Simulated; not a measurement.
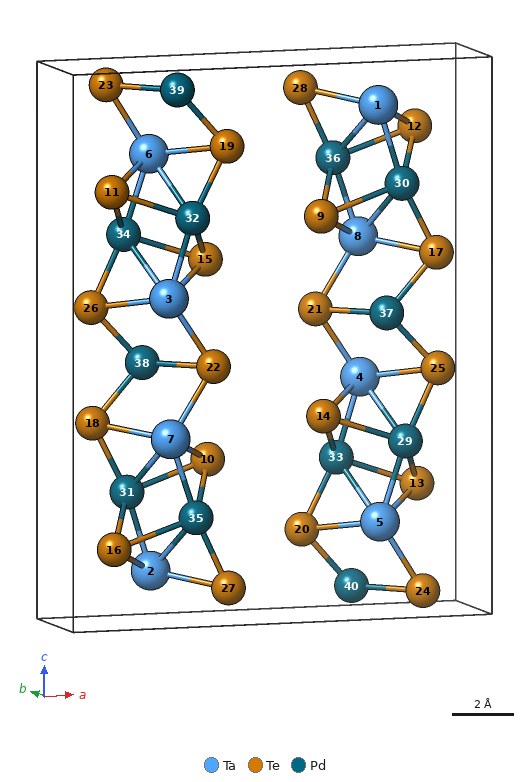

Figure 1. The input geometry (ball-and-stick view of the cell of the calculation, seen slightly off an axis; atoms are numbered from 1 in the order of the input). An atom can appear more than once, as a periodic image.

**Geometry relaxation of Ta₂Pd₃Te₅ (part 1 of 3)**

- system: Ta₂Pd₃Te₅ (40 atoms in the cell)
- method: DFT PBEsol, scalar-relativistic, plane waves, PAW, no spin polarisation

The structure derives from a Materials Project entry. Figures and captions count atoms from 1; the log counts them from 0 in places.

The input
```yaml
crystal:
  lattice:
    - [14.72196635, 0.0, 0.0]
    - [0.0, 3.76159929, 0.0]
    - [0.0, 0.0, 18.71963138]
  atoms:
    - { symbol: Ta, position: [0.75029581, 0.25, 0.91573934] }
    - { symbol: Ta, position: [0.24970419, 0.75, 0.08426066] }
    - { symbol: Ta, position: [0.25029581, 0.25, 0.58426066] }
    - { symbol: Ta, position: [0.74970419, 0.75, 0.41573934] }
    - { symbol: Ta, position: [0.75428517, 0.25, 0.16785207] }
    - { symbol: Ta, position: [0.24571483, 0.75, 0.83214793] }
    - { symbol: Ta, position: [0.25428517, 0.25, 0.33214793] }
    - { symbol: Ta, position: [0.74571483, 0.75, 0.66785207] }
    - { symbol: Te, position: [0.61419424, 0.25, 0.72031846] }
    - { symbol: Te, position: [0.38580576, 0.75, 0.27968154] }
    - { symbol: Te, position: [0.11419424, 0.25, 0.77968154] }
    - { symbol: Te, position: [0.88065977, 0.75, 0.86161424] }
    - { symbol: Te, position: [0.88580576, 0.75, 0.22031846] }
    - { symbol: Te, position: [0.61934023, 0.25, 0.36161424] }
    - { symbol: Te, position: [0.38065977, 0.75, 0.63838576] }
    - { symbol: Te, position: [0.11934023, 0.25, 0.13838576] }
    - { symbol: Te, position: [0.88902589, 0.25, 0.64673604] }
    - { symbol: Te, position: [0.11097411, 0.75, 0.35326396] }
    - { symbol: Te, position: [0.38902589, 0.25, 0.85326396] }
    - { symbol: Te, position: [0.61097411, 0.75, 0.14673604] }
    - { symbol: Te, position: [0.6433421, 0.75, 0.54083978] }
    - { symbol: Te, position: [0.3566579, 0.25, 0.45916022] }
    - { symbol: Te, position: [0.1433421, 0.75, 0.95916022] }
    - { symbol: Te, position: [0.8566579, 0.25, 0.04083978] }
    - { symbol: Te, position: [0.89241569, 0.25, 0.43920038] }
    - { symbol: Te, position: [0.10758431, 0.75, 0.56079962] }
    - { symbol: Te, position: [0.39241569, 0.25, 0.06079962] }
    - { symbol: Te, position: [0.60758431, 0.75, 0.93920038] }
    - { symbol: Pd, position: [0.81494251, 0.25, 0.3106159] }
    - { symbol: Pd, position: [0.80681491, 0.25, 0.77313872] }
    - { symbol: Pd, position: [0.19318509, 0.75, 0.22686128] }
    - { symbol: Pd, position: [0.30681491, 0.25, 0.72686128] }
    - { symbol: Pd, position: [0.69318509, 0.75, 0.27313872] }
    - { symbol: Pd, position: [0.18505749, 0.75, 0.6893841] }
    - { symbol: Pd, position: [0.31494251, 0.25, 0.1893841] }
    - { symbol: Pd, position: [0.68505749, 0.75, 0.8106159] }
    - { symbol: Pd, position: [0.77036024, 0.25, 0.5418122] }
    - { symbol: Pd, position: [0.22963976, 0.75, 0.4581878] }
    - { symbol: Pd, position: [0.27036024, 0.25, 0.9581878] }
    - { symbol: Pd, position: [0.72963976, 0.75, 0.0418122] }
basis:
  ecutwfc: 420
kpoints:
  mp_grid: { grid: [4, 10, 2] }
hamiltonian:
  xc: pbesol
scf:
  occupations: { method: gaussian, width: 0.1 }
output:
  forces: true
  stress: true
  eigenvalues: true
  write_density: true
  write_potential: true
  elf: true
  volumetric_format: npy
relax:
  adjacent_minimum: "off"
  f_tol: 0.005
  max_steps: 80
  cell: { stress_tol: 0.05 }
```

Run on 8 threads of Arm Neoverse V1, 24 GiB of memory available, shared host.

Run as:
```bash
dft run input.yaml --threads 8 --pin off --max-ram 22528MiB --backend cpu --events-out ev --progress --plain --runs-dir out
```

The program's output
```
Engine: dft, aarch64-unknown-linux-gnu
Pseudopotentials: kind: paw
Pseudopotential: Ta, paw, valence charge 13, recommended cutoff 420 eV (normal), Ta.paw
Pseudopotential: Te, paw, valence charge 16, recommended cutoff 420 eV (normal), Te.paw
Pseudopotential: Pd, paw, valence charge 18, recommended cutoff 420 eV (normal), Pd.paw
Functional definition: PBEsol
  exchange = pbesol_x
  correlation = pbesol_c
Crystal: 40 atoms, lattice volume = 1036.658 Å³
Basis set: ecut = 420 eV, 20243 PW (Γ), exchange–correlation on 200×54×256 points (8 copies of the dense FFT grid, shifted against one another)
Bands: 384, of which v1, the nominal top of the filled ones, is band 320 counted from 1 (319 counted from 0)
Symmetry: 8 space group operations
Space group: Pnma (ITA 62), of the structure as read, at distance tolerance 1.0e-4 Å
k-points: 36 of 80
Non-local potential: Ta, projectors of the file, l = 0: 3, l = 1: 2, l = 2: 2, l = 3: 1
Non-local potential: Te, projectors of the file, l = 0: 2, l = 1: 2, l = 2: 2, l = 3: 2
Non-local potential: Pd, projectors of the file, l = 0: 2, l = 1: 2, l = 2: 2, l = 3: 1
PAW form: soft (Blöchl's): semilocal exchange-correlation on the pseudo side does not see the compensation charge
PAW frozen core: Ta, regenerated for the run's functional, and the local potential with it (the file was generated under x = pbe(κ = 0.804, μ = 0.2195149727645171), c = pbe(β = 0.06672455060314922))
PAW frozen core: Te, regenerated for the run's functional, and the local potential with it (the file was generated under x = pbe(κ = 0.804, μ = 0.2195149727645171), c = pbe(β = 0.06672455060314922))
PAW frozen core: Pd, regenerated for the run's functional, and the local potential with it (the file was generated under x = pbe(κ = 0.804, μ = 0.2195149727645171), c = pbe(β = 0.06672455060314922))
PAW one-centre angular grid: Ta, 590 points (default); XC on 64 Gauss nodes
PAW one-centre angular grid: Te, 590 points (default); XC on 64 Gauss nodes
PAW one-centre angular grid: Pd, 590 points (default); XC on 64 Gauss nodes
Initial density: superposition of atomic densities (neutral atoms: chi_scale 0, normalization atom), corrected by the library's trained network
Initial wavefunctions: pseudopotential atomic-orbital guess
Functional: x = pbesol(κ = 0.804, μ = 0.12345679012345678), c = pbesol(β = 0.046)
SCF iter   1: F=—  HF=-299378.712492 eV  |F-HF|=—  |Δ(HF+E_count)|=         —  Δρ=8.41e-3  dr2=1.01e0  ethr=1.77e-3  ⟨swp⟩=5.9  Hψ=50388  notcnv=0  defer=72
preconditioner: auto → LDOS  [metal: Δε(μ)=0.006 eV  Ē_g=7.224 eV  σ=0.100 eV  W_gap=0.03  n_scr=302 (ndim 8)  ℏωp=19.3 eV  f_vac=0.106  D(μ)=6.64/eV (n_scr^D=22)  β→1.0]
SCF iter   2: F=—  HF=-299379.233541 eV  |F-HF|=—  |Δ(HF+E_count)|=   5.21e-1  Δρ=1.53e-2  dr2=4.56e0  ethr=1.57e-4  ⟨swp⟩=2.0  Hψ=27719  notcnv=0  defer=2017
SCF iter   3: F=—  HF=-299378.577458 eV  |F-HF|=—  |Δ(HF+E_count)|=   6.56e-1  Δρ=2.21e-3  dr2=1.43e-1  ethr=1.57e-4  ⟨swp⟩=2.1  Hψ=23618  notcnv=0  defer=2017
SCF iter   4: F=—  HF=-299378.555895 eV  |F-HF|=—  |Δ(HF+E_count)|=   2.16e-2  Δρ=7.13e-4  dr2=1.62e-2  ethr=2.23e-5  ⟨swp⟩=2.4  Hψ=21139  notcnv=0  defer=442
SCF iter   5: F=—  HF=-299378.553303 eV  |F-HF|=—  |Δ(HF+E_count)|=   2.59e-3  Δρ=1.73e-4  dr2=6.04e-4  ethr=2.54e-6  ⟨swp⟩=2.0  Hψ=16183  notcnv=0  defer=442
SCF iter   6: F=—  HF=-299378.553249 eV  |F-HF|=—  |Δ(HF+E_count)|=   5.39e-5  Δρ=5.90e-5  dr2=5.13e-5  ethr=9.44e-8  ⟨swp⟩=2.0  Hψ=16826  notcnv=0  defer=442
SCF iter   7: F=—  HF=-299378.551218 eV  |F-HF|=—  |Δ(HF+E_count)|=   2.03e-3  Δρ=1.93e-5  dr2=5.13e-6  ethr=8.02e-9  ⟨swp⟩=2.0  Hψ=21193  notcnv=0  defer=440
SCF iter   8: F=—  HF=-299378.551219 eV  |F-HF|=—  |Δ(HF+E_count)|=   8.30e-7  Δρ=7.37e-6  dr2=4.01e-7  ethr=8.02e-10  ⟨swp⟩=2.0  Hψ=16633  notcnv=0  defer=440
SCF iter   9: F=-299378.551219 eV  HF=-299378.551219 eV  |F-HF|=2.28e-8  |Δ(HF+E_count)|=   2.24e-7  Δρ=2.66e-6  dr2=8.66e-8  ethr=1.56e-11  ⟨swp⟩=14.7  Hψ=101868  notcnv=0
SCF 1 converged in 9 iterations: F = -299378.551219 eV  dr2 = 8.66e-8
  greatest PAW one-centre occupation: 1.000 electrons in one spin orbital (limit 2), on the Ta atom at site 3 (counted from 0), in its partial waves of l = 0
relax step   1: F+E_penalty+E_count = -299378.55121890 eV  Δ(F+E_penalty+E_count) = +0.000e0 eV  max|allowed force component| = 1.649e-1 eV/Å  Δτ_max = 0.0000 Å  P = -2.574 GPa  Ω = 1036.658 Å³  (9 SCF iters, dr2 threshold 1.00e-7 eV, accepted)
Crystal: 40 atoms, lattice volume = 922.386 Å³
Basis set: ecut = 420 eV, 17901 PW (Γ), exchange–correlation on 200×54×256 points (8 copies of the dense FFT grid, shifted against one another)
Initial density: handed on by an earlier stage of this run
Initial wavefunctions: those handed on with the density
iter 1 solved again at ethr=2.46e-3 eV; its pass at ethr=3.10e-3 eV (dr2=1.58e1 eV) is discarded
SCF iter   1: F=—  HF=-299379.963171 eV  |F-HF|=—  |Δ(HF+E_count)|=         —  Δρ=2.57e-2  dr2=1.59e1  ethr=2.46e-3  ⟨swp⟩=2.4  Hψ=57466  notcnv=0
preconditioner: auto → LDOS  [metal: Δε(μ)=0.003 eV  Ē_g=7.570 eV  σ=0.100 eV  W_gap=0.02  n_scr=274 (ndim 8)  ℏωp=20.5 eV  f_vac=0.051  D(μ)=9.25/eV (n_scr^D=32)  β→1.0]
SCF iter   2: F=—  HF=-299382.998985 eV  |F-HF|=—  |Δ(HF+E_count)|=    3.04e0  Δρ=3.94e-2  dr2=3.36e1  ethr=2.46e-3  ⟨swp⟩=4.0  Hψ=24422  notcnv=0  defer=215
SCF iter   3: F=—  HF=-299378.680715 eV  |F-HF|=—  |Δ(HF+E_count)|=    4.32e0  Δρ=1.70e-2  dr2=5.85e0  ethr=2.46e-3  ⟨swp⟩=2.0  Hψ=16330  notcnv=0  defer=1978
SCF iter   4: F=—  HF=-299377.924302 eV  |F-HF|=—  |Δ(HF+E_count)|=   7.56e-1  Δρ=3.62e-3  dr2=3.26e-1  ethr=9.14e-4  ⟨swp⟩=2.6  Hψ=16588  notcnv=0  defer=1983
SCF iter   5: F=—  HF=-299377.878032 eV  |F-HF|=—  |Δ(HF+E_count)|=   4.63e-2  Δρ=6.47e-4  dr2=6.15e-3  ethr=5.10e-5  ⟨swp⟩=2.1  Hψ=16405  notcnv=0  defer=1957
SCF iter   6: F=—  HF=-299377.877572 eV  |F-HF|=—  |Δ(HF+E_count)|=   4.60e-4  Δρ=1.77e-4  dr2=3.34e-4  ethr=9.61e-7  ⟨swp⟩=2.0  Hψ=16252  notcnv=0  defer=1957
SCF iter   7: F=—  HF=-299377.875816 eV  |F-HF|=—  |Δ(HF+E_count)|=   1.76e-3  Δρ=8.44e-5  dr2=1.06e-4  ethr=5.21e-8  ⟨swp⟩=2.0  Hψ=22334  notcnv=0  defer=1957
SCF iter   8: F=—  HF=-299377.875803 eV  |F-HF|=—  |Δ(HF+E_count)|=   1.24e-5  Δρ=2.46e-5  dr2=5.66e-6  ethr=1.65e-8  ⟨swp⟩=2.0  Hψ=16026  notcnv=0  defer=1957
SCF iter   9: F=-299377.875802 eV  HF=-299377.875803 eV  |F-HF|=5.85e-7  |Δ(HF+E_count)|=   1.19e-7  Δρ=8.68e-6  dr2=8.00e-7  ethr=6.25e-10  ⟨swp⟩=16.3  Hψ=119127  notcnv=0
SCF 2 converged in 9 iterations: F = -299377.875802 eV  dr2 = 8.00e-7
[... from here on the iterations of each SCF are left out, up to the last one ...]
relax step   2: F+E_penalty+E_count = -299377.87580242 eV  Δ(F+E_penalty+E_count) = +6.754e-1 eV  max|allowed force component| = 7.224e-1 eV/Å  Δτ_max = 0.1086 Å  P = +6.406 GPa  Ω = 922.386 Å³  energy of the carried Pulay correction = +2.611e-2 eV  (9 SCF iters, dr2 threshold 4.00e-6 eV, rejected (line search))
Crystal: 40 atoms, lattice volume = 981.187 Å³
Basis set: ecut = 420 eV, 19141 PW (Γ), exchange–correlation on 200×54×256 points (8 copies of the dense FFT grid, shifted against one another)
preconditioner: auto → LDOS  [metal: Δε(μ)=0.014 eV  Ē_g=7.568 eV  σ=0.100 eV  W_gap=0.08  n_scr=286 (ndim 8)  ℏωp=19.8 eV  f_vac=0.070  D(μ)=5.96/eV (n_scr^D=22)  β→1.0]
SCF 3 converged in 12 iterations: F = -299378.990120 eV  dr2 = 3.08e-10
relax step   3: F+E_penalty+E_count = -299378.99012038 eV  Δ(F+E_penalty+E_count) = -4.389e-1 eV  max|allowed force component| = 8.131e-2 eV/Å  Δτ_max = 0.0776 Å  P = -0.347 GPa  Ω = 981.187 Å³  energy of the carried Pulay correction = +1.231e-2 eV  (12 SCF iters, accepted)
Crystal: 40 atoms, lattice volume = 962.784 Å³
Basis set: ecut = 420 eV, 18755 PW (Γ), exchange–correlation on 200×54×256 points (8 copies of the dense FFT grid, shifted against one another)
preconditioner: auto → LDOS  [metal: Δε(μ)=0.018 eV  Ē_g=7.410 eV  σ=0.100 eV  W_gap=0.10  n_scr=278 (ndim 8)  ℏωp=20.0 eV  f_vac=0.052  D(μ)=8.67/eV (n_scr^D=30)  β→1.0]
SCF 4 converged in 8 iterations: F = -299379.022994 eV  dr2 = 1.43e-7
relax step   4: F+E_penalty+E_count = -299379.02299374 eV  Δ(F+E_penalty+E_count) = -3.287e-2 eV  max|allowed force component| = 6.802e-2 eV/Å  Δτ_max = 0.0623 Å  P = -0.109 GPa  Ω = 962.784 Å³  energy of the carried Pulay correction = +1.654e-2 eV  (8 SCF iters, dr2 threshold 4.15e-7 eV, accepted)
Crystal: 40 atoms, lattice volume = 960.094 Å³
Basis set: ecut = 420 eV, 18703 PW (Γ), exchange–correlation on 200×54×256 points (8 copies of the dense FFT grid, shifted against one another)
preconditioner: auto → LDOS  [metal: Δε(μ)=0.006 eV  Ē_g=7.441 eV  σ=0.100 eV  W_gap=0.03  n_scr=278 (ndim 8)  ℏωp=20.1 eV  f_vac=0.051  D(μ)=8.46/eV (n_scr^D=30)  β→1.0]
SCF 5 converged in 7 iterations: F = -299379.028273 eV  dr2 = 2.11e-7
relax step   5: F+E_penalty+E_count = -299379.02827251 eV  Δ(F+E_penalty+E_count) = -5.279e-3 eV  max|allowed force component| = 2.126e-2 eV/Å  Δτ_max = 0.0177 Å  P = +0.038 GPa  Ω = 960.094 Å³  energy of the carried Pulay correction = +1.716e-2 eV  (7 SCF iters, dr2 threshold 2.89e-7 eV, accepted)
Crystal: 40 atoms, lattice volume = 960.685 Å³
Basis set: ecut = 420 eV, 18739 PW (Γ), exchange–correlation on 200×54×256 points (8 copies of the dense FFT grid, shifted against one another)
preconditioner: auto → LDOS  [metal: Δε(μ)=0.017 eV  Ē_g=7.442 eV  σ=0.100 eV  W_gap=0.10  n_scr=278 (ndim 8)  ℏωp=20.0 eV  f_vac=0.052  D(μ)=8.48/eV (n_scr^D=30)  β→1.0]
SCF 6 converged in 7 iterations: F = -299379.028909 eV  dr2 = 8.74e-9
relax step   6: F+E_penalty+E_count = -299379.02890860 eV  Δ(F+E_penalty+E_count) = -6.361e-4 eV  max|allowed force component| = 4.643e-3 eV/Å  Δτ_max = 0.0062 Å  P = -0.001 GPa  Ω = 960.685 Å³  energy of the carried Pulay correction = +1.703e-2 eV  (7 SCF iters, dr2 threshold 2.86e-8 eV, accepted)
Basis set: ecut = 420 eV, 18739 PW (Γ), exchange–correlation on 192×50×250 points (8 copies of the dense FFT grid, shifted against one another)
Initial wavefunctions: pseudopotential atomic-orbital guess (no wavefunctions were taken with the density)
iter 1 solved again at ethr=1.01e-7 eV; its pass at ethr=3.10e-3 eV (dr2=6.48e-4 eV) is discarded
SCF iter   1: F=—  HF=-299379.013059 eV  |F-HF|=—  |Δ(HF+E_count)|=         —  Δρ=1.03e-4  dr2=1.55e-5  ethr=1.01e-7  ⟨swp⟩=3.9  Hψ=86860  notcnv=0
preconditioner: auto → LDOS  [metal: Δε(μ)=0.017 eV  Ē_g=7.442 eV  σ=0.100 eV  W_gap=0.10  n_scr=278 (ndim 8)  ℏωp=20.0 eV  f_vac=0.052  D(μ)=8.47/eV (n_scr^D=30)  β→1.0]
SCF iter   2: F=—  HF=-299379.012184 eV  |F-HF|=—  |Δ(HF+E_count)|=   8.76e-4  Δρ=4.35e-5  dr2=1.73e-5  ethr=2.41e-9  ⟨swp⟩=2.0  Hψ=25364  notcnv=0
SCF iter   3: F=—  HF=-299379.012181 eV  |F-HF|=—  |Δ(HF+E_count)|=   2.73e-6  Δρ=3.18e-5  dr2=1.36e-5  ethr=2.41e-9  ⟨swp⟩=2.0  Hψ=25361  notcnv=0
SCF iter   4: F=—  HF=-299379.012179 eV  |F-HF|=—  |Δ(HF+E_count)|=   1.96e-6  Δρ=9.26e-6  dr2=9.81e-7  ethr=2.13e-9  ⟨swp⟩=1.9  Hψ=14862  notcnv=0
SCF iter   5: F=—  HF=-299379.012179 eV  |F-HF|=—  |Δ(HF+E_count)|=   2.17e-7  Δρ=2.19e-6  dr2=5.86e-8  ethr=1.53e-10  ⟨swp⟩=2.0  Hψ=17724  notcnv=0
SCF iter   6: F=—  HF=-299379.012179 eV  |F-HF|=—  |Δ(HF+E_count)|=   1.05e-8  Δρ=4.72e-7  dr2=3.29e-9  ethr=9.15e-12  ⟨swp⟩=3.0  Hψ=26553  notcnv=0
SCF iter   7: F=—  HF=-299379.012179 eV  |F-HF|=—  |Δ(HF+E_count)|=  3.49e-10  Δρ=1.69e-7  dr2=5.08e-10  ethr=1.00e-12  ⟨swp⟩=2.0  Hψ=17280  notcnv=0
SCF iter   8: F=-299379.012179 eV  HF=-299379.012179 eV  |F-HF|=1.16e-10  |Δ(HF+E_count)|=  5.82e-11  Δρ=5.21e-8  dr2=2.71e-11  ethr=1.00e-12  ⟨swp⟩=6.4  Hψ=60293  notcnv=0
SCF 7 converged in 8 iterations: F = -299379.012179 eV  dr2 = 2.71e-11
relax step   7: F+E_penalty+E_count = -299379.01217879 eV  Δ(F+E_penalty+E_count) = +1.673e-2 eV  max|allowed force component| = 4.751e-3 eV/Å  Δτ_max = 0.0000 Å  P = -0.001 GPa  Ω = 960.685 Å³  stress off target by 1.24e-3 GPa  SCF on the basis re-selected at this cell (its energy is not comparable with the rows above)  (8 SCF iters)
```

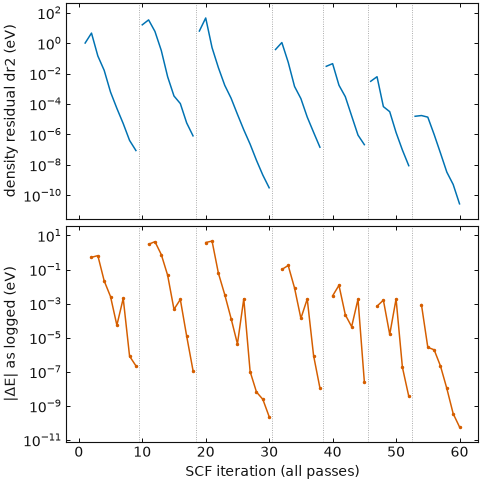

Figure 2. Convergence of the self-consistent field: density residual dr2 and size of the energy change against the SCF iteration. The dotted lines part the SCF passes of the relaxation: geometry steps, rejected trials and re-solves on a re-selected basis. The 7 passes take 7 to 12 iterations each, 60 in all.

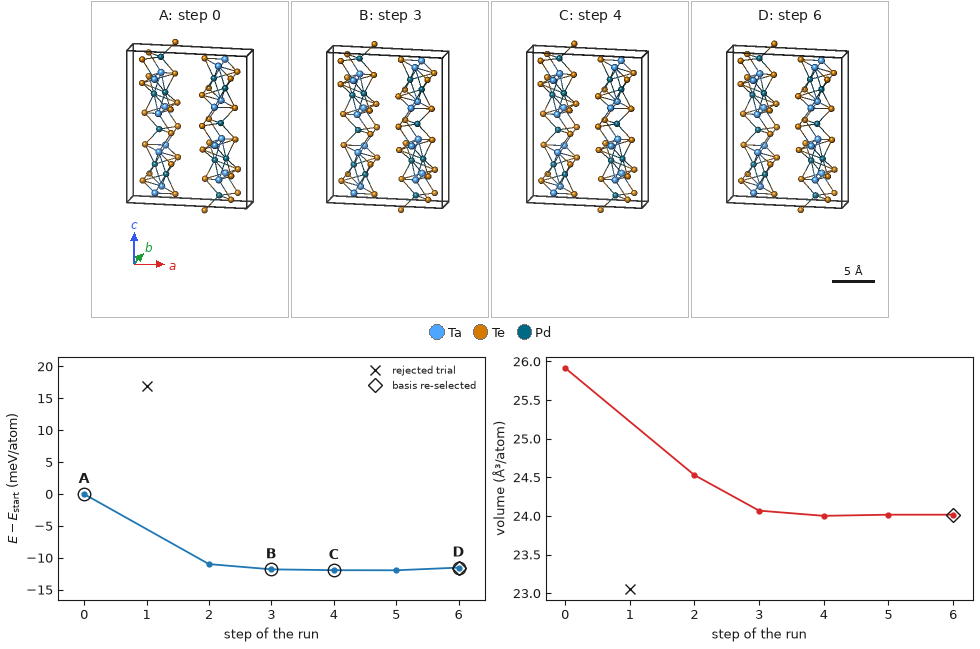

Figure 3. Frames of the relaxation (ball-and-stick view of the cell of the calculation, with bonded neighbours outside it, seen slightly off an axis) above the curves, on which the letters mark them (the first geometry is step 0 here and step 1 in the log).

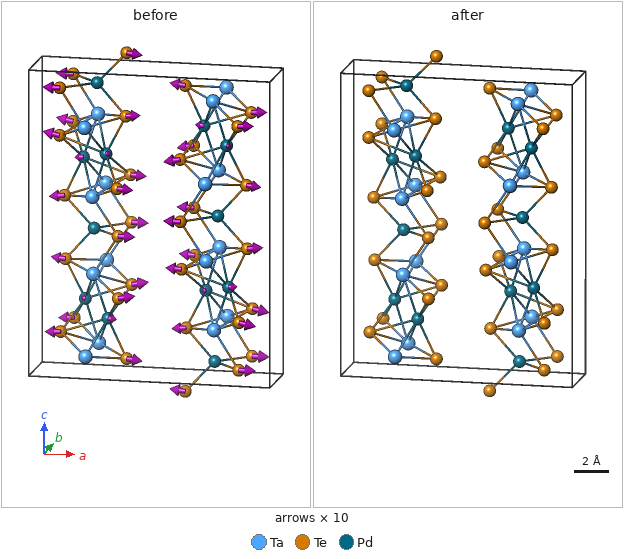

Figure 4. Before (left) and after (right) the relaxation, at one scale (ball-and-stick view of the cell of the calculation, with bonded neighbours outside it, seen slightly off an axis). The pink arrows give the displacements (without the part carried along by the change of the cell), magnified 10 times. The largest moves relative to the cell, 0.11 Å, are those of 8 atoms (Te9, Te10, Te11, Te13 and others). Largest moves by element: Te 0.11 Å, Pd 0.06 Å, Ta 0.01 Å. Cell: a 14.722 → 14.143 Å (−3.9 %), b 3.762 → 3.667 Å (−2.5 %), c 18.720 → 18.524 Å (−1.0 %). Volume −7.3 %. Among the contacts that change: Ta5–Pd33 2.869 → 2.824 Å, Te12–Pd36 3.034 → 3.070 Å, Ta1–Pd36 2.887 → 2.850 Å, Ta1–Te12 2.872 → 2.847 Å. Among the angles that change: Te23–Pd39–Te23 90.3° → 87.7°, Pd39–Te23–Pd39 90.3° → 87.7°, Ta1–Te28–Ta1 82.5° → 80.4°. The space group stays Pnma (No. 62). After 5 geometry steps the energy has fallen by 11.9 meV per atom. Largest force component: 0.16 eV/Å at the start, 0.0048 eV/Å at the end. Pressure: −2.57 GPa at the start and 0.00 GPa at the end. The line search rejected the trial step at point 1 (counted from 0) and went back. A last SCF at the same geometry on a re-selected plane-wave basis shifts the energy by +0.4 meV per atom. (Atoms are counted from 1 in the order of the input.)

```
basis re-selected at this cell: Δ(F+E_penalty+E_count) = +1.673e-2 eV, ΔP = +0.001 GPa vs the last step (what re-selecting the basis moved, of the pressure what is left beyond the Pulay correction that the steps carried, after the strain that the cell walked since its last selection, with what the two solves' SCF thresholds leave and, on support functions, any second-order correction that the steps lacked; it is no measure of the basis error at this ecutwfc). The dense FFT grid was sized anew with the basis: this SCF ran on 96×25×125 points, the steps before it on 100×27×128, so part of this shift can come from that change (see relax.cell in the input reference). This SCF's stress stands 1.24e-3 GPa from its target on what of the cell is left free (relax.cell.stress_tol is 5.00e-2 GPa) and its largest allowed force component is 4.75e-3 eV/Å (relax.f_tol is 5.00e-3 eV/Å): within both
SCF converged after 8 iterations
Free energy (F): -299379.012179 eV
Harris-Foulkes:  -299379.012179 eV  (|F-HF|=1.16e-10)
Internal energy: -299378.969851 eV  (E = F + TS)
E sigma→0 (E₀):  -299378.991015 eV
Entropy (-TS):   -0.042327 eV (-1.058 meV/atom)
Fermi energy:    12.895693 eV
```
